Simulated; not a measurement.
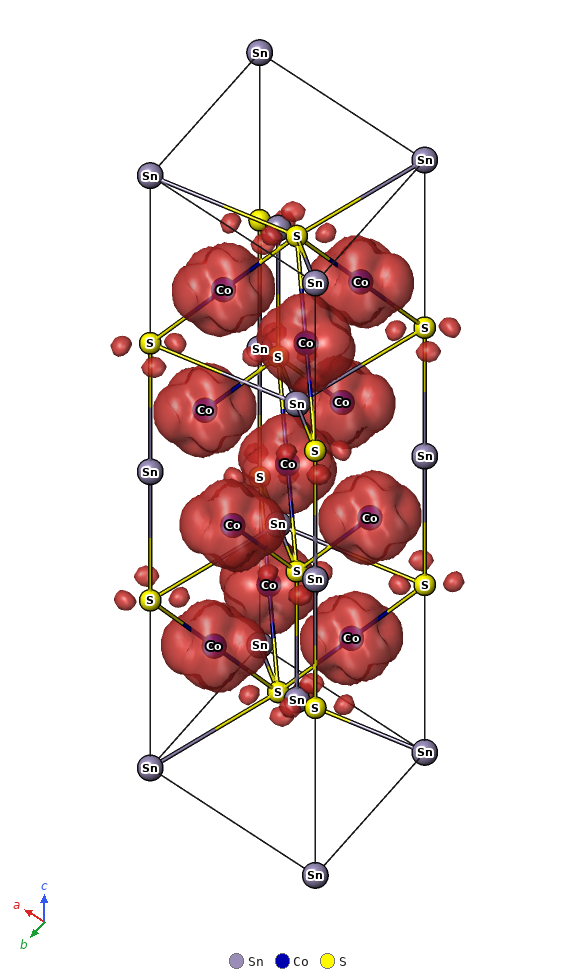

The picture shows: Co3Sn2S2. Isosurfaces of the spin density (up minus down) at +0.01 (red) and −0.01 e/Å³ (blue), seen at an oblique angle. Sticks mark near contacts.

Space group R-3m; not relaxed (largest force 0.8 eV/Å); computed pressure about −5 GPa in this cell; the program warned that a starting moment wasn't kept; spin-polarised.

All numbers below come from Kohn-Sham DFT of a periodic cell, PBEsol, built-in PAW.

In a PAW calculation such maps are meaningful between the atoms, not at the nuclei.

Q: Where is the spin, and how is it ordered?

A: The spin density sits on Co: +0.3 μB (×9) in one cell of 21 atoms: parallel moments (a ferromagnetic arrangement) in this solution. The cell of the calculation (7 atoms) carries 0.9 μB of net spin moment.

Run time: the PBEsol single point behind this (7 atoms in its input) took 12 s of wall time on 4 threads of Arm Neoverse V2, with a peak memory of 0.69 GiB. The host was shared with other jobs. The program was a development build.
